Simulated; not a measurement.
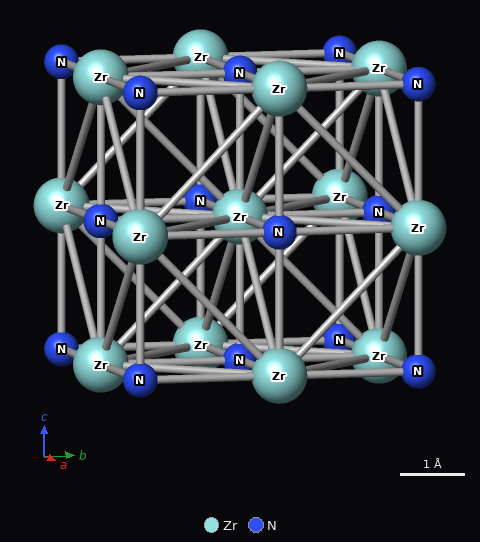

**Figure 1.** The structure (ball-and-stick view of the cell 4 times as large as that of the calculation, set on its symmetry axes, seen slightly off an axis). Near neighbours in the crystal (not all of them lie inside the picture): Zr has 6 N at 2.28 Å and 12 Zr at 3.22 Å; N has 6 Zr at 2.28 Å.

# Single-point calculation of ZrN

System: ZrN (2 atoms in the cell).
Method: DFT, PBEsol, paw_fr, spin-orbit coupling.

The structure derives from an entry of the Crystallography Open Database.

Output
```
Engine: dft, x86_64-unknown-linux-gnu
Pseudopotentials: kind: paw_fr
Pseudopotential: Zr, paw_fr, valence charge 12, recommended cutoff 420 eV (normal), Zr.paw#standard-fr
Pseudopotential: N, paw_fr, valence charge 5, recommended cutoff 420 eV (normal), N.paw#standard-fr
Functional definition: PBEsol
  exchange = pbesol_x
  correlation = pbesol_c
non-collinear run that drives no moment, with spin-orbit: no starting moment large enough to seed its density (crystal.atoms[].spin), no starting occupations that ask for one, no magnetisation constraint and no magnetic field, so the semilocal B_xc is pinned to zero
Crystal: 2 atoms, lattice volume = 23.583 Å³
Basis set: ecut = 420 eV, 459 PW (Γ), exchange–correlation on 48×48×48 points (8 copies of the dense FFT grid, shifted against one another)
Bands: 26, of which v1, the nominal top of the filled ones, is band 17 counted from 1 (16 counted from 0)
Symmetry: 48 space group operations + 48 with time reversal
Magnetic group: BNS 225.117 (UNI 1619), of the structure as read, at distance tolerance 2.9e-5 Å
k-points: 145 of 4096
Projection manifold: j_resolved (fully-relativistic pseudo-atomic orbitals)
Non-local potential: Zr, projectors of the file, l = 0: 3, l = 1: 4, l = 2: 4, l = 3: 4
Non-local potential: N, projectors of the file, l = 0: 2, l = 1: 4, l = 2: 2
PAW form: soft (Blöchl's): semilocal exchange-correlation on the pseudo side does not see the compensation charge
PAW frozen core: Zr, regenerated for the run's functional, and the local potential with it (the file was generated under x = pbe(κ = 0.804, μ = 0.2195149727645171), c = pbe(β = 0.06672455060314922))
PAW frozen core: N, regenerated for the run's functional, and the local potential with it (the file was generated under x = pbe(κ = 0.804, μ = 0.2195149727645171), c = pbe(β = 0.06672455060314922))
PAW one-centre angular grid: Zr, 590 points (default); XC on 64 Gauss nodes
PAW one-centre angular grid: N, 110 points (default); XC on 64 Gauss nodes
Initial density: superposition of atomic densities (chi_scale 0.1, normalization cell, long waves kept (reshape's long-wave potential 0.00 eV rms))
Initial wavefunctions: pseudopotential atomic-orbital guess
Functional: x = pbesol(κ = 0.804, μ = 0.12345679012345678), c = pbesol(β = 0.046)
SCF iter   1: F=—  HF=-4511.876855 eV  |F-HF|=—  |Δ(HF+E_count)|=         —  Δρ=3.86e-2  dr2=4.06e-1  dr2_m=0.00e0 (ungated)  ethr=3.10e-3  |M|=0.00e0 ∫|m|=0.00e0 μB  |m|>n=0.0e0 m-floor=0.0e0 τ_xc=0.0e0  β_m=0.30  ⟨swp⟩=6.1  Hψ=9139  notcnv=0
preconditioner: auto → none  [metal: Δε(μ)=0.039 eV  Ē_g=19.063 eV  σ=0.100 eV  W_gap=0.21  n_scr=8 (ndim 8)  ℏωp=29.6 eV  f_vac=0.000  D(μ)=0.66/eV (n_scr^D=0)  sad-step TF]
SCF iter   2: F=—  HF=-4511.832929 eV  |F-HF|=—  |Δ(HF+E_count)|=   4.39e-2  Δρ=2.76e-2  dr2=1.52e-1  dr2_m=0.00e0 (ungated)  ethr=2.39e-3  |M|=0.00e0 ∫|m|=0.00e0 μB  |m|>n=0.0e0 m-floor=0.0e0 τ_xc=0.0e0  β_m=0.53  ⟨swp⟩=1.0  Hψ=2465  notcnv=0  defer=58
SCF iter   3: F=—  HF=-4511.817401 eV  |F-HF|=—  |Δ(HF+E_count)|=   1.55e-2  Δρ=8.12e-3  dr2=1.52e-2  dr2_m=0.00e0 (ungated)  ethr=8.97e-4  |M|=0.00e0 ∫|m|=0.00e0 μB  |m|>n=0.0e0 m-floor=0.0e0 τ_xc=0.0e0  β_m=0.58  ⟨swp⟩=1.8  Hψ=1913  notcnv=0  defer=380
SCF iter   4: F=—  HF=-4511.814268 eV  |F-HF|=—  |Δ(HF+E_count)|=   3.13e-3  Δρ=6.84e-4  dr2=4.85e-5  dr2_m=0.00e0 (ungated)  ethr=8.92e-5  |M|=0.00e0 ∫|m|=0.00e0 μB  |m|>n=0.0e0 m-floor=0.0e0 τ_xc=0.0e0  β_m=0.74  ⟨swp⟩=2.3  Hψ=2197  notcnv=0  defer=384
SCF iter   5: F=—  HF=-4511.814397 eV  |F-HF|=—  |Δ(HF+E_count)|=   1.29e-4  Δρ=1.32e-4  dr2=2.80e-6  dr2_m=0.00e0 (ungated)  ethr=2.85e-7  |M|=0.00e0 ∫|m|=0.00e0 μB  |m|>n=0.0e0 m-floor=0.0e0 τ_xc=0.0e0  β_m=0.71  ⟨swp⟩=2.6  Hψ=2912  notcnv=0  defer=394
SCF iter   6: F=-4511.814396 eV  HF=-4511.814396 eV  |F-HF|=2.23e-8  |Δ(HF+E_count)|=   5.36e-7  Δρ=1.96e-5  dr2=4.47e-8  dr2_m=0.00e0 (ungated)  ethr=5.88e-10  |M|=0.00e0 ∫|m|=0.00e0 μB  |m|>n=0.0e0 m-floor=0.0e0 τ_xc=0.0e0  ⟨swp⟩=6.8  Hψ=8906  notcnv=0
SCF 1 converged in 6 iterations: F = -4511.814396 eV  dr2 = 4.47e-8
  greatest PAW one-centre occupation: 0.996 electrons in one spin orbital (limit 2), on the Zr atom at site 0 (counted from 0), in its partial waves of l = 0
```

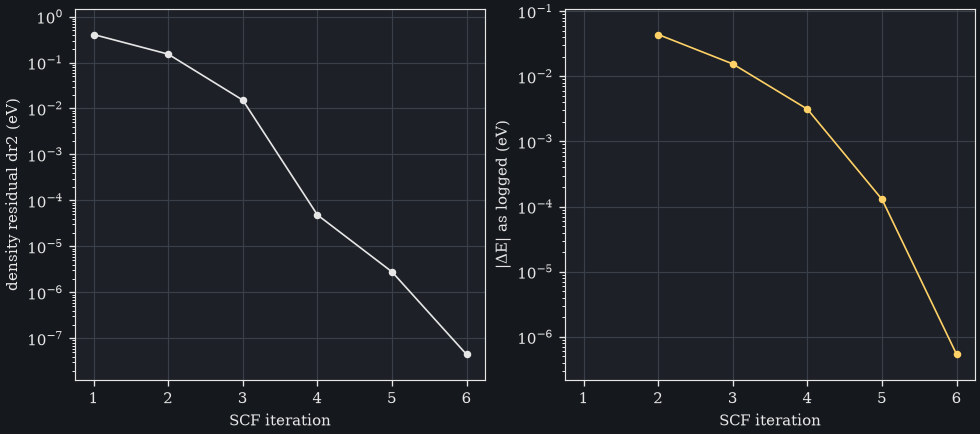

**Figure 2.** Convergence of the self-consistent field: density residual dr2 and size of the energy change against the SCF iteration. The residual falls at every step.

```
SCF converged after 6 iterations
Magnetization: |M| = 0.0000 μB,  M = (+0.0000, +0.0000, +0.0000) μB
Absolute magnetization: 0.0000 μB (∫|m|)
  site 0: m = (+0.0000, +0.0000, +0.0000) μB, |m| = 0.0000 μB  (R = 0.94 Å)
  site 1: m = (+0.0000, +0.0000, +0.0000) μB, |m| = 0.0000 μB  (R = 0.94 Å)
Free energy (F): -4511.814396 eV
Harris-Foulkes:  -4511.814396 eV  (|F-HF|=2.23e-8)
Internal energy: -4511.810732 eV  (E = F + TS)
E sigma→0 (E₀):  -4511.812564 eV
Entropy (-TS):   -0.003664 eV (-1.832 meV/atom)
Fermi energy:    17.922509 eV
--- Per-component energies (eV) ---
  E_band       = -20.837248
  E_kinetic    = 468.097102
  E_local      = -610.677269  (includes V_loc(G=0)·N_el)
  E_nonlocal   = 124.965996
  E_hartree    = 183.335800
  E_xc         = -222.783664
  E_vxc        = -270.101650  (∫ρ·V_xc dr)
  E_paw        = -3022.612010  (= ΣΔE_a)
  E_vpaw       = -99.793577  (= ΣTr[D̂ρ^β])
  E_aug_tail   = 0.000115  (compensation charges beyond the density's cutoff)
  E_ewald      = -1432.331379
  E_core_change = 0.194577  (= ΣΔE_core)
  E_smearing   = -0.003664  (= −TS)
  E_closure    = 0.000000  (closes the sum)
  Σ components = -4511.814396   (vs F -4511.814396, Δ=0.00e0)
--- Forces (eV/Å), atoms counted from 1 ---
  atom   1  Zr     0.00000000    -0.00000000    -0.00000000
  atom   2  N     -0.00000000     0.00000000    -0.00000000
  max |Σ_I F_I| component: 3.94e-30 eV/Å
--- Stress (GPa, compression-positive) ---
       -0.005829       0.000000       0.000000
        0.000000      -0.005829       0.000000
        0.000000       0.000000      -0.005829
  P = ⅓ Tr σ = -0.0058 GPa (-0.058 kbar)
--- Band table (eV; the first three rows and the last of 145) ---
  k-point 0: bands = ["-31.4474", "-31.4474", "-10.3129", "-10.3129", "-8.5092", "-8.5092", "-8.5092", "-8.5092", "1.6275", "1.6275", "15.2249", "15.2249", "15.2943", "15.2943", "15.2943", "15.2943", "17.4800", "17.4800", "17.4800", "17.4800", "17.5543", "17.5543", "19.5576", "19.5576", "19.5576", "19.5576"]
  k-point 1: bands = ["-31.4414", "-31.4414", "-10.3310", "-10.3310", "-8.5501", "-8.5501", "-8.5133", "-8.5133", "1.7138", "1.7138", "14.9060", "14.9060", "15.0138", "15.0138", "15.0429", "15.0429", "17.6066", "17.6066", "17.6111", "17.6111", "17.6811", "17.6811", "19.8643", "19.8643", "19.8657", "19.8657"]
  k-point 2: bands = ["-31.4245", "-31.4245", "-10.3851", "-10.3851", "-8.6605", "-8.6605", "-8.5249", "-8.5249", "1.9587", "1.9587", "14.1061", "14.1061", "14.4583", "14.4583", "14.4792", "14.4792", "17.8682", "17.8682", "17.9421", "17.9421", "17.9858", "17.9858", "20.6451", "20.6451", "20.6505", "20.6505"]
  k-point 144: bands = ["-31.2369", "-31.2369", "-10.8703", "-10.8703", "-9.2618", "-9.2618", "-9.0840", "-9.0840", "2.8054", "2.8054", "12.4126", "12.4126", "13.0839", "13.0839", "13.2502", "13.2502", "18.9644", "18.9644", "19.0009", "19.0009", "22.6300", "22.6300", "22.8240", "22.8240", "24.0564", "24.0564"]
```

This output came from the following input.

Input
```yaml
crystal:
  lattice:
    - [0.0, 2.2760895104, 2.2760895104]
    - [2.2760895104, 0.0, 2.2760895104]
    - [2.2760895104, 2.2760895104, 0.0]
  atoms:
    - { symbol: Zr, position: [0.5, 0.5, 0.5] }
    - { symbol: "N", position: [0.0, 0.0, 0.0] }
basis:
  ecutwfc: 420
kpoints:
  mp_grid: { grid: [16, 16, 16] }
hamiltonian:
  xc: pbesol
  pseudopotentials: { kind: paw_fr }
scf:
  occupations: { method: gaussian, width: 0.1 }
output:
  forces: true
  eigenvalues: true
  stress: true
magnetization:
  noncollinear: true
  spin_orbit: true
```

Launched with:
```bash
dft run input.yaml --threads 2 --pin off --max-ram 5120MiB --backend cpu --events-out ev --progress --plain --runs-dir out
```

Key numbers

```csv
quantity,value
outcome,converged
space group (tolerance 0.01 Å),Fm-3m (225)
electrons treated,17
free energy,−4511.8144 eV
Fermi energy,17.923 eV
gap on the k-point mesh,none (metallic)
net moment of the cell,0.00 μB
integrated absolute moment,0.00 μB
pressure,−0.01 GPa
largest force (length of the vector),under 0.001 eV/Å
hardware,"2 threads of Intel Xeon @ 2.90GHz (Ice Lake), 32 GiB of memory available, shared host"
wall time,4.9 s (CPU time 9.3 s)
peak memory,0.53 GiB
```

Notes

Settings chosen away from the usual ones: hamiltonian.pseudopotentials set to {"kind": "paw_fr"}; magnetization set to {"noncollinear": true, "spin_orbit": true}.
